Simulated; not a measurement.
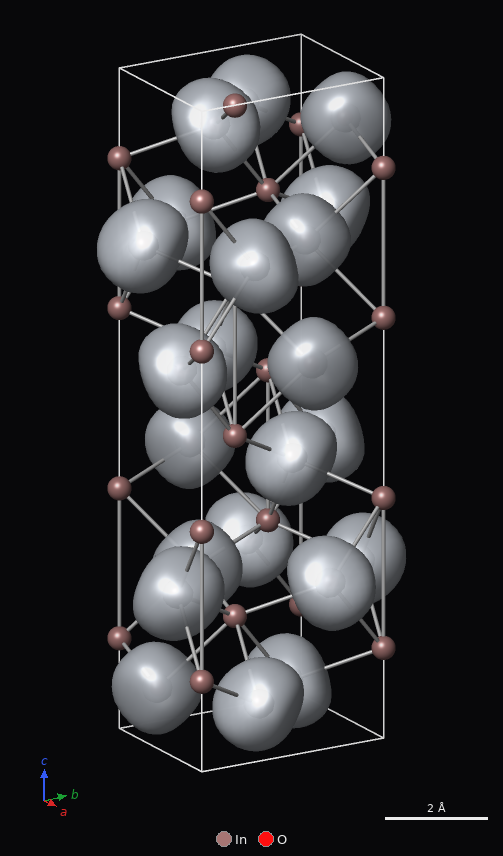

In2O3. Isosurface of the electron localisation function at 0.6 (grey), seen slightly off an axis. Only the valence region is drawn (cores and ρ < 0.01 e/Å³ removed). Sticks mark near contacts.

Space group R-3c; changed on purpose from its base cell (volume × 0.88, shape and atoms relaxed); computed pressure about 28 GPa in this cell.

The calculation used an electronic-structure code, DFT LDA, scalar-relativistic, plane waves, PAW.

Core electrons are frozen (PAW), and the valence fields are smoothed inside the atomic spheres.

Input

```
crystal:
  lattice:
    - [2.6514144341, 1.5307948373, 4.4723639597]
    - [-2.6514144341, 1.5307948373, 4.4723639597]
    - [0.0, -3.0615896746, 4.4723639597]
  atoms:
    - { symbol: In, position: [0.3614634239, 0.3614634239, 0.3614634239] }
    - { symbol: In, position: [0.1385365761, 0.1385365761, 0.1385365761] }
    - { symbol: In, position: [0.6385365761, 0.6385365761, 0.6385365761] }
    - { symbol: In, position: [0.8614634239, 0.8614634239, 0.8614634239] }
    - { symbol: O, position: [0.5429348721, 0.9570651279, 0.25] }
    - { symbol: O, position: [0.25, 0.5429348721, 0.9570651279] }
    - { symbol: O, position: [0.9570651279, 0.25, 0.5429348721] }
    - { symbol: O, position: [0.4570651279, 0.0429348721, 0.75] }
    - { symbol: O, position: [0.75, 0.4570651279, 0.0429348721] }
    - { symbol: O, position: [0.0429348721, 0.75, 0.4570651279] }
basis:
  ecutwfc: 420
kpoints:
  mp_grid: { grid: [6, 6, 6] }
hamiltonian:
  xc: lda
scf:
  occupations: { method: gaussian, width: 0.02 }
output:
  forces: true
  stress: true
  eigenvalues: true
  write_density: true
  write_potential: true
  elf: true
  volumetric_format: npy
relax:
  adjacent_minimum: "off"
  f_tol: 0.01
  max_steps: 30
  cell: { stress_tol: 0.1, fix: [volume] }
```

Run with:

```sh
dft run input.yaml --threads 2 --pin off --max-ram 5120MiB --backend cpu --events-out ev --progress --plain --runs-dir out
```

Below, planes, directions and counts refer to the conventional cell (a = 5.34 Å, b = 5.34 Å, c = 13.23 Å, α = 90.00°, β = 90.00°, γ = 120.00°).

The fields are those of the run's last geometry, not of the input's.

**Where are the electrons localised?**

The ELF exceeds this value in 18 regions wrapped around O (the valence shell of each), counted in one cell of 30 atoms. Regions shared between cells count once. Profiles from the grid: In–O (2.03 Å): the ELF peaks at about 0.80 in the valence shell of O, 0.6 Å from its nucleus, and is about 0.20 at the midpoint (no shared electron pair shows on this line). In–In (3.00 Å): the ELF is about 0.10 at the midpoint; no shared electron pair shows on this line.

The LDA fixed-volume relaxation behind this (10 atoms in its input) needed 67 s (wall time) on 2 threads of Arm Neoverse V1, with a peak memory of 0.47 GiB. The host was shared, so the time is rough. The program was a development build.
